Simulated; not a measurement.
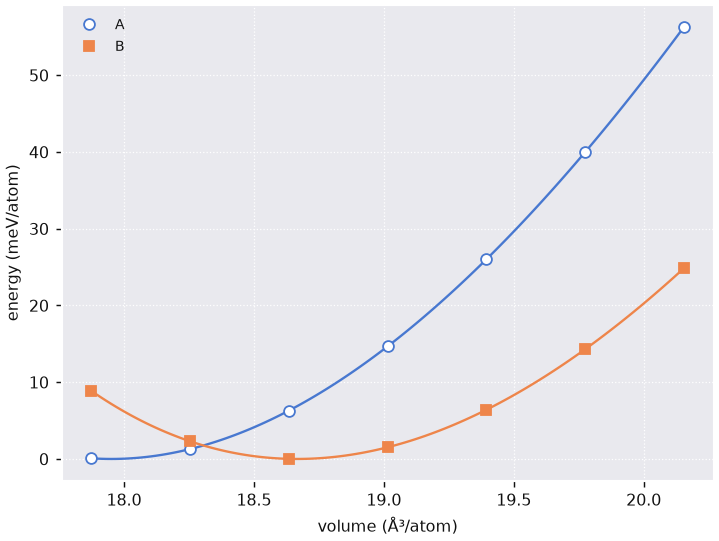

The figure compares two calculations of the energy against volume, each curve from its own zero. The first is for Ge, space group Imma (No. 74).

The cell holds 2 atoms.

Computed with an electronic-structure code: all-electron LAPW DFT, no spin polarisation; energies at scaled volumes of the given cell, shape and fractions fixed, counted from the fit's minimum, third-order Birch-Murnaghan fit. Level: r2SCAN.

- k mesh: 11×11×11
- occupations: Fermi–Dirac
- smearing width: 0.05 eV
- potentials: all electron LAPW, scalar relativistic
- program settings: basis error eV/atom 0.001

In the second, the level changes from r2SCAN to LDA.

> Which of A and B is the second calculation, and what did the change do?

A. The equilibrium volume falls from 18.67 to 17.95 Å³/atom (−3.9 %) and the bulk modulus rises from 77.8 to 83.4 GPa (+7.2 %).

For both, limits of the calculation: the atomic fractions, and in a volume scan the shape, are frozen while scaling, which makes layered, chain and framework solids too stiff.

V0 and the bulk modulus come from third-order Birch–Murnaghan fits.

Wall time of the runs with 2 atoms in the input: LDA equation of state, 2.4 min; r2SCAN equation of state, 2.8 min. They ran on one thread of Intel Xeon 6975P-C (Granite Rapids). The times give a sense of scale, and aren't a controlled comparison. The hosts were shared with other jobs. The program was a development build.
